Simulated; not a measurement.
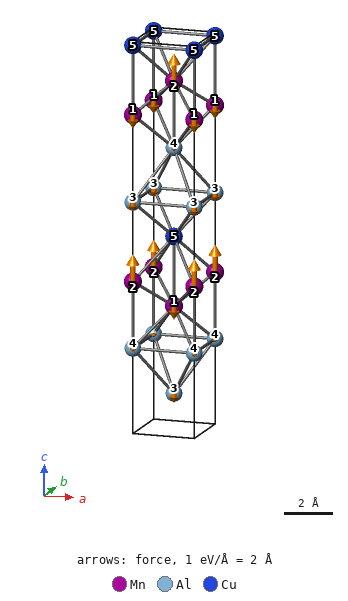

Starting geometry of crystalline Mn₂Al₂Cu (set up in I4mm) (coarse preliminary run) with the computed forces as orange arrows. Style: ball-and-stick. Shown: the conventional cell (2 times the calculation's cell), slightly off an axis. Lengths and directions refer to the drawn axes.

Theory: DFT PBE, scalar-relativistic, plane waves, PAW. (plane-wave cutoff 420 eV; k-point mesh 8 × 8 × 8; occupations gaussian; smearing width 0.1 eV; collinear spin; cell and atoms relaxed; force threshold 0.04 eV/Å; at most 70 steps)

Is this structure relaxed? If not, where do the atoms go?

Answer. It isn't relaxed: the largest force vector, on Mn2, is 0.60 eV/Å. The final displacements follow the starting forces only in part (cosine between the two patterns 0.62). After 14 accepted moves (19 points after the start) the energy has fallen by 0.194 eV per cell of the calculation. Largest force component: 0.6 eV/Å at the start, 0.011 eV/Å at the end. The pressure goes from 3.82 to −0.07 GPa. The line search rejected the trial steps at points 3, 10, 11 of the run, counted from 0. At 2 points the geometry stayed and the basis and grid were re-selected for the new cell (energy shift of 24.2 meV per cell of the calculation at most each time). The largest move relative to the cell is that of Mn1, 0.15 Å along −c. By element the largest moves are Mn 0.15 Å, Cu 0.13 Å, Al 0.11 Å. The drawn cell changes as follows: a = b 2.737 → 3.060 Å (+11.8 %), c 17.038 → 13.962 Å (−18.1 %); the volume changes by +2.4 %. Among the contacts that change: Mn2–Al3 3.450 → 2.735 Å, Al3–Al3 2.737 → 3.060 Å, Cu5–Cu5 2.737 → 3.060 Å, Mn1–Mn1 2.737 → 3.060 Å. The space group stays I4mm (No. 107). The program noted that the starting moments weren't kept. The run may lie on a higher electronic state than the lowest, so the end point isn't shown to be the ground-state structure.

Cost: the PBE cell relaxation behind this (5 atoms in its input) took 4.9 min on 4 threads of Arm Neoverse V1, with a peak memory of 0.96 GiB. Command: `dft run input.yaml --threads 4 --pin off --max-ram 8192MiB --backend cpu --events-out ev --progress --plain --runs-dir out`. The host was shared, and the program was a development build.
